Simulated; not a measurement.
# Single-point calculation, with input and output: Co (part 1 of 2)

The run: single-point calculation of Co (Fm-3m, 2 atoms in the cell). Method and program: DFT, HSE06, PAW, plane waves, scalar-relativistic, spin-polarised (unnamed code).

The structure derives from an entry of the Crystallography Open Database. It belongs to a series of runs on one base structure; here: parallel moments, plain SCF. Figures and captions count atoms from 1; the log counts them from 0 in places.

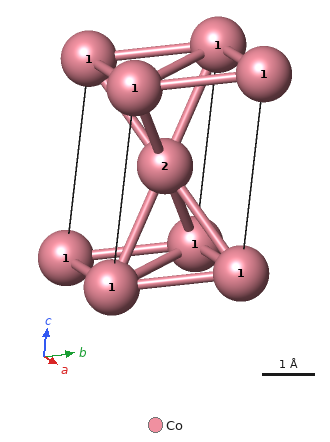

**Figure 1.** The structure (ball-and-stick view of the reduced cell, seen slightly off an axis; atoms are numbered from 1 in the order of the input).

The input
```yaml
crystal:
  lattice:
    - [0.0, 3.647, 3.647]
    - [1.8235, 0.0, 1.8235]
    - [1.8235, 1.8235, 0.0]
  atoms:
    - { symbol: Co, position: [0.0, 0.0, 0.0], spin: 3.0 }
    - { symbol: Co, position: [0.5, 0.0, 0.0], spin: 3.0 }
magnetization:
  spin_polarized: true
hamiltonian:
  xc: hse06
  pseudopotentials: { kind: paw }
basis:
  ecutwfc: 420
kpoints:
  mp_grid: { grid: [3, 6, 6] }
scf:
  occupations: { method: gaussian, width: 0.1 }
  lower_state_search: "off"
output:
  forces: true
  stress: true
  write_density: true
  write_potential: true
  elf: true
  volumetric_format: npy
```

Run as:
```bash
dft run input.yaml --threads 4 --pin off --max-ram 10240MiB --backend cpu --events-out ev --progress --plain --runs-dir out
```

Log
```
Warning: output.stress: scf.convergence.dr2_threshold = 1e-7 eV (the SCF's general default) is looser than the 2e-10 eV advised for a printed stress (1e-10 eV for each atom of the cell: 2). What an SCF threshold leaves in a stress goes as its square root, and in the free energy as the threshold itself, and one threshold admits the most on a small cell: of the crystals measured, under no hybrid functional and no lock of the moments, on runs that ended without the residual-converged pass, on stresses that held no estimate of that error, the worst erred by over 100 MPa in a component at 1e-7 eV an atom and by under 5 at 1e-10. Set scf.convergence.dr2_threshold to 2e-10 eV or tighter. The threshold is an SCF's pass mark: one that does not reach it within its budget of iterations ends unconverged, or closes short of it on a stop that the run arms, and scf.convergence.dr2_threshold's page says what that costs each kind of run
Warning: output.stress: scf.exx.energy_threshold = 1e-6 eV is looser than the 2e-8 eV advised for a stress under a hybrid functional (1e-8 eV for each atom of the cell: 2). Every SCF of the exchange loop can meet its threshold on dr2 while the loop round them stops early: no threshold on dr2 bounds what that leaves in the stress. Set scf.exx.energy_threshold to 2e-8 eV or tighter. The threshold is the loop's pass mark: a loop that does not reach it within its budget of cycles ends unconverged, and scf.exx.energy_threshold's page has the law
Engine: dft, x86_64-unknown-linux-gnu
Pseudopotentials: kind: paw
Pseudopotential: Co, paw, valence charge 17, recommended cutoff 420 eV (normal), Co.paw
Functional definition: HSE06
  parameter a = 0.25
  parameter omega = 0.11/bohr
  exchange = pbe_x - a*pbe_x_sr(omega) + a*exact_x_sr(omega)
  correlation = pbe_c
Crystal: 2 atoms, lattice volume = 24.254 Å³
Basis set: ecut = 420 eV, 501 PW (Γ), exchange–correlation on 72×36×36 points (8 copies of the dense FFT grid, shifted against one another)
Bands: 24, of which v1, the nominal top of the filled ones, is band 17 counted from 1 (16 counted from 0)
Symmetry: 24 space group operations
Space group: Fm-3m (ITA 225), of the structure as read, at distance tolerance 2.9e-5 Å
Magnetic group: BNS 225.116 (UNI 1618), of the structure as read, at distance tolerance 2.9e-5 Å
k-points: 16 of 108
Non-local potential: Co, projectors of the file, l = 0: 3, l = 1: 2, l = 2: 3, l = 3: 1
PAW form: soft (Blöchl's): semilocal exchange-correlation on the pseudo side does not see the compensation charge
PAW frozen core: Co, regenerated for the run's functional, and the local potential with it (the file was generated under x = pbe(κ = 0.804, μ = 0.2195149727645171), c = pbe(β = 0.06672455060314922))
PAW one-centre angular grid: Co, 590 points (default); XC on 64 Gauss nodes
Initial density: superposition of atomic densities (chi_scale 0.1, normalization cell)
Starting moments: Σ|m| = 6 μB on 2 of 2 sites
Initial wavefunctions: pseudopotential atomic-orbital guess
Functional: x = pbe(κ = 0.804, μ = 0.2195149727645171), c = pbe(β = 0.06672455060314922), warm-up for x = pbe(κ = 0.804, μ = 0.2195149727645171) + 0.25 (exact − pbe) at short range (hse, ω = 0.20786987370883472 Å⁻¹), c = pbe(β = 0.06672455060314922); [...]
iter 1 solved again at ethr=6.07e-4 eV; its pass at ethr=1.00e-1 eV (dr2=2.06e-1 eV) is discarded
SCF iter   1: F=—  HF=-10251.645523 eV  |F-HF|=—  |Δ(HF+E_count)|=         —  Δρ=1.14e-1 (↑1.14e-1 ↓8.17e-2)  dr2=1.93e-1  dr2_m=2.09e0  M=3.786 μB ∫|m|=4.074 μB  β_m=0.30  ethr=6.07e-4  ⟨swp⟩=4.8  Hψ=4277  notcnv=0
Mixer restart at iter 1: flushing history
preconditioner: auto → none  [metal: Δε(μ)=0.096 eV  Ē_g=10.170 eV  σ=0.100 eV  W_gap=0.47  n_scr=8 (ndim 8)  ℏωp=32.0 eV  f_vac=0.000  D(μ)=1.88/eV (n_scr^D=22)  sad-step TF]
spin-set hold released at iteration 1 (the charge has settled, or the pull on large starting moments outlasts its swing): the magnetisation degrees of freedom join the quasi-Newton model from the next iteration; the mixer history was flushed
SCF iter   2: F=—  HF=-10251.856906 eV  |F-HF|=—  |Δ(HF+E_count)|=   2.11e-1  Δρ=8.16e-2 (↑8.16e-2 ↓6.98e-2)  dr2=3.49e-2  dr2_m=1.26e0  M=3.651 μB ∫|m|=3.978 μB  β_m=0.65  ethr=5.67e-4  ⟨swp⟩=2.0  Hψ=1528  notcnv=0
SCF iter   3: F=—  HF=-10252.425170 eV  |F-HF|=—  |Δ(HF+E_count)|=   5.68e-1  Δρ=5.23e-2 (↑5.23e-2 ↓3.45e-2)  dr2=9.92e-1  dr2_m=1.83e-2  M=3.278 μB ∫|m|=3.697 μB  β_m=0.47  ethr=1.03e-4  ⟨swp⟩=4.0  Hψ=2484  notcnv=0
SCF iter   4: F=—  HF=-10252.188121 eV  |F-HF|=—  |Δ(HF+E_count)|=   2.37e-1  Δρ=8.45e-3 (↑8.45e-3 ↓5.52e-3)  dr2=1.52e-2  dr2_m=3.25e-3  M=3.278 μB ∫|m|=3.699 μB  β_m=0.73  ethr=1.03e-4  ⟨swp⟩=4.0  Hψ=2548  notcnv=0
SCF iter   5: F=—  HF=-10252.194928 eV  |F-HF|=—  |Δ(HF+E_count)|=   6.81e-3  Δρ=6.13e-3 (↑2.82e-3 ↓6.13e-3)  dr2=1.01e-2  dr2_m=6.46e-4  M=3.278 μB ∫|m|=3.688 μB  β_m=0.87  ethr=4.46e-5  ⟨swp⟩=2.0  Hψ=1328  notcnv=0
iter 6 solved again at ethr=1.05e-6 eV; its pass at ethr=2.97e-5 eV (dr2=3.57e-4 eV) is discarded
SCF iter   6: F=—  HF=-10252.194120 eV  |F-HF|=—  |Δ(HF+E_count)|=   8.08e-4  Δρ=2.41e-3 (↑9.50e-4 ↓2.41e-3)  dr2=4.11e-4  dr2_m=5.91e-4  M=3.278 μB ∫|m|=3.674 μB  β_m=0.77  ethr=1.05e-6  ⟨swp⟩=2.8  Hψ=2989  notcnv=0
SCF iter   7: F=—  HF=-10252.194183 eV  |F-HF|=—  |Δ(HF+E_count)|=   6.28e-5  Δρ=3.14e-4 (↑1.90e-4 ↓3.14e-4)  dr2=2.75e-5  dr2_m=3.29e-6  M=3.278 μB ∫|m|=3.675 μB  β_m=0.88  ethr=1.05e-6  ⟨swp⟩=2.1  Hψ=1330  notcnv=0
SCF iter   8: F=—  HF=-10252.194185 eV  |F-HF|=—  |Δ(HF+E_count)|=   1.60e-6  Δρ=3.62e-5 (↑3.62e-5 ↓1.71e-5)  dr2=1.62e-7  dr2_m=5.10e-8  M=3.278 μB ∫|m|=3.674 μB  β_m=0.77  ethr=8.09e-8  ⟨swp⟩=3.0  Hψ=1520  notcnv=0
SCF iter   9: F=—  HF=-10252.194185 eV  |F-HF|=—  |Δ(HF+E_count)|=   6.01e-8  Δρ=9.54e-6 (↑4.23e-6 ↓9.54e-6)  dr2=2.58e-9  dr2_m=8.08e-9  M=3.278 μB ∫|m|=3.674 μB  β_m=0.88  ethr=4.76e-10  ⟨swp⟩=3.9  Hψ=1906  notcnv=0
SCF iter  10: F=—  HF=-10252.194185 eV  |F-HF|=—  |Δ(HF+E_count)|=  5.48e-10  Δρ=2.06e-6 (↑2.06e-6 ↓1.10e-6)  dr2=7.01e-10  dr2_m=2.36e-10  M=3.278 μB ∫|m|=3.674 μB  β_m=0.94  ethr=7.60e-12  ⟨swp⟩=4.0  Hψ=2010  notcnv=0
SCF iter  11: F=-10252.194185 eV  HF=-10252.194185 eV  |F-HF|=9.09e-12  |Δ(HF+E_count)|=  3.82e-11  Δρ=3.21e-7 (↑3.21e-7 ↓2.78e-7)  dr2=2.95e-11  dr2_m=7.96e-12  M=3.278 μB ∫|m|=3.674 μB  ethr=2.06e-12  ⟨swp⟩=3.0  Hψ=1424  notcnv=0
SCF 1 converged in 11 iterations: F = -10252.194185 eV  dr2 = 2.95e-11
  greatest PAW one-centre occupation: 1.001 electrons in one spin orbital (limit 2), on the Co atom at site 1 (counted from 0), in its partial waves of l = 1
Initial density: handed on by an earlier stage of this run
Starting moments: Σ|m| = 6 μB on 2 of 2 sites; this step starts from the density that it was given
Initial wavefunctions: those handed on with the density
Functional: x = pbe(κ = 0.804, μ = 0.2195149727645171) + 0.25 (exact − pbe) at short range (hse, ω = 0.20786987370883472 Å⁻¹), c = pbe(β = 0.06672455060314922); HSE06 as pw.x's `hse` composes it (authors' and Libxc's form: `xc: wpbeh`)
Exchange kernel: α = 0.2500, screened, ω = 0.2079 Å⁻¹, Wigner–Seitz truncation, v(0) = 1021.7274 eV·Å³, q-mesh 3×6×6, nearest image of the exchange supercell L = 15.47 Å, pair-density grid 24×12×12, without the augmentation charges, whose exchange is taken in its separable form by FFT convolution over the k-point  [...]
Frozen-core exchange: fock
iter 1 solved again at ethr=2.76e-5 eV; its pass at ethr=1.00e-1 eV (dr2=9.38e-3 eV) is discarded
SCF iter   1: F=—  HF=-10247.533301 eV  |F-HF|=—  |Δ(HF+E_count)|=         —  Δρ=5.28e-2 (↑5.28e-2 ↓4.85e-2)  dr2=8.11e-2  dr2_m=5.63e-1  M=3.721 μB ∫|m|=4.368 μB  β_m=0.30  ethr=2.76e-5  ⟨swp⟩=4.0  Hψ=3839  notcnv=0
Mixer restart at iter 1: flushing history
preconditioner: auto → none  [insulator: Δε(μ)=0.185 eV  Ē_g=12.053 eV  σ=0.100 eV  W_gap=0.73  n_scr=8 (ndim 8)  ℏωp=32.0 eV  f_vac=0.000  D(μ)=0.87/eV (n_scr^D=2)]
SCF iter   2: F=—  HF=-10247.559043 eV  |F-HF|=—  |Δ(HF+E_count)|=   2.57e-2  Δρ=3.83e-2 (↑3.83e-2 ↓3.60e-2)  dr2=7.90e-2  dr2_m=3.03e-1  M=3.723 μB ∫|m|=4.396 μB  β_m=0.30  ethr=2.68e-5  ⟨swp⟩=2.1  Hψ=1326  notcnv=0
SCF iter   3: F=—  HF=-10247.573500 eV  |F-HF|=—  |Δ(HF+E_count)|=   1.45e-2  Δρ=2.82e-2 (↑2.82e-2 ↓2.66e-2)  dr2=8.04e-2  dr2_m=1.65e-1  M=3.726 μB ∫|m|=4.418 μB  β_m=0.65  ethr=1.08e-5  ⟨swp⟩=3.0  Hψ=1393  notcnv=0
SCF iter   4: F=—  HF=-10247.592666 eV  |F-HF|=—  |Δ(HF+E_count)|=   1.92e-2  Δρ=3.40e-3 (↑8.04e-4 ↓3.40e-3)  dr2=1.02e-1  dr2_m=9.31e-4  M=3.769 μB ∫|m|=4.501 μB  β_m=0.81  ethr=5.41e-6  ⟨swp⟩=4.0  Hψ=2113  notcnv=0
SCF iter   5: F=—  HF=-10247.964782 eV  |F-HF|=—  |Δ(HF+E_count)|=   3.72e-1  Δρ=2.32e-2 (↑2.17e-2 ↓2.32e-2)  dr2=6.57e-2  dr2_m=1.03e-1  M=4.001 μB ∫|m|=4.775 μB  β_m=0.81  ethr=3.28e-6  ⟨swp⟩=4.4  Hψ=2481  notcnv=0
SCF iter   6: F=—  HF=-10247.981915 eV  |F-HF|=—  |Δ(HF+E_count)|=   1.71e-2  Δρ=3.61e-3 (↑1.74e-3 ↓3.61e-3)  dr2=7.11e-2  dr2_m=1.54e-3  M=4.009 μB ∫|m|=4.812 μB  β_m=0.87  ethr=3.28e-6  ⟨swp⟩=4.0  Hψ=2073  notcnv=0
SCF iter   7: F=—  HF=-10248.211221 eV  |F-HF|=—  |Δ(HF+E_count)|=   2.29e-1  Δρ=1.19e-2 (↑6.06e-3 ↓1.19e-2)  dr2=2.59e-2  dr2_m=1.43e-2  M=4.111 μB ∫|m|=4.877 μB  β_m=0.87  ethr=1.13e-6  ⟨swp⟩=4.2  Hψ=2389  notcnv=0
SCF iter   8: F=—  HF=-10248.219706 eV  |F-HF|=—  |Δ(HF+E_count)|=   8.49e-3  Δρ=2.11e-3 (↑4.47e-4 ↓2.11e-3)  dr2=2.63e-2  dr2_m=3.28e-4  M=4.111 μB ∫|m|=4.879 μB  β_m=0.87  ethr=1.13e-6  ⟨swp⟩=4.0  Hψ=1996  notcnv=0
SCF iter   9: F=—  HF=-10248.286298 eV  |F-HF|=—  |Δ(HF+E_count)|=   6.66e-2  Δρ=6.76e-3 (↑1.68e-3 ↓6.76e-3)  dr2=9.27e-3  dr2_m=1.92e-3  M=4.111 μB ∫|m|=4.860 μB  β_m=0.87  ethr=1.13e-6  ⟨swp⟩=4.1  Hψ=2326  notcnv=0
SCF iter  10: F=—  HF=-10248.290191 eV  |F-HF|=—  |Δ(HF+E_count)|=   3.89e-3  Δρ=4.66e-3 (↑4.66e-3 ↓4.15e-3)  dr2=1.35e-2  dr2_m=2.46e-5  M=4.111 μB ∫|m|=4.865 μB  β_m=0.59  ethr=1.13e-6  ⟨swp⟩=4.0  Hψ=2540  notcnv=0
SCF iter  11: F=—  HF=-10248.287494 eV  |F-HF|=—  |Δ(HF+E_count)|=   2.70e-3  Δρ=9.04e-4 (↑7.94e-4 ↓9.04e-4)  dr2=4.63e-3  dr2_m=2.77e-6  M=4.111 μB ∫|m|=4.860 μB  β_m=0.79  ethr=1.13e-6  ⟨swp⟩=4.0  Hψ=2190  notcnv=0
SCF iter  12: F=—  HF=-10248.299118 eV  |F-HF|=—  |Δ(HF+E_count)|=   1.16e-2  Δρ=3.48e-3 (↑6.02e-4 ↓3.48e-3)  dr2=8.71e-4  dr2_m=8.65e-4  M=4.111 μB ∫|m|=4.839 μB  β_m=0.79  ethr=1.05e-6  ⟨swp⟩=3.1  Hψ=1754  notcnv=0
SCF iter  13: F=—  HF=-10248.299557 eV  |F-HF|=—  |Δ(HF+E_count)|=   4.39e-4  Δρ=3.84e-4 (↑1.26e-4 ↓3.84e-4)  dr2=2.42e-4  dr2_m=1.34e-5  M=4.111 μB ∫|m|=4.836 μB  β_m=0.90  ethr=1.05e-6  ⟨swp⟩=3.2  Hψ=1550  notcnv=0
SCF iter  14: F=-10248.300173 eV  HF=-10248.300290 eV  |F-HF|=1.18e-4  |Δ(HF+E_count)|=   7.34e-4  Δρ=1.59e-3 (↑2.54e-4 ↓1.59e-3)  dr2=2.18e-4  dr2_m=1.86e-4  M=4.108 μB ∫|m|=4.825 μB  ethr=1.86e-8  ⟨swp⟩=4.5  Hψ=2563  notcnv=0
SCF 2 stopped early in 14 iterations: F = -10248.300173 eV  dr2 = 2.18e-4
  greatest PAW one-centre occupation: 1.004 electrons in one spin orbital (limit 2), on the Co atom at site 1 (counted from 0), in its partial waves of l = 1
hybrid outer 1: dexx = +1.337e0 eV, tail = 3.69e-3 eV
Exchange kernel: α = 0.2500, screened, ω = 0.2079 Å⁻¹, Wigner–Seitz truncation, v(0) = 1021.7274 eV·Å³, q-mesh 3×6×6, nearest image of the exchange supercell L = 15.47 Å, pair-density grid 24×12×12, without the augmentation charges, whose exchange is taken in its separable form by FFT convolution over the k-point  [...]
Frozen-core exchange: fock
```

Cost: the unnamed-code run behind this (2 atoms in its input) needed 14 s on 4 threads of Intel Xeon Platinum 8488C (Sapphire Rapids), with a peak memory of 0.64 GiB. The host was shared, so the time is rough. The unnamed code was a development build.
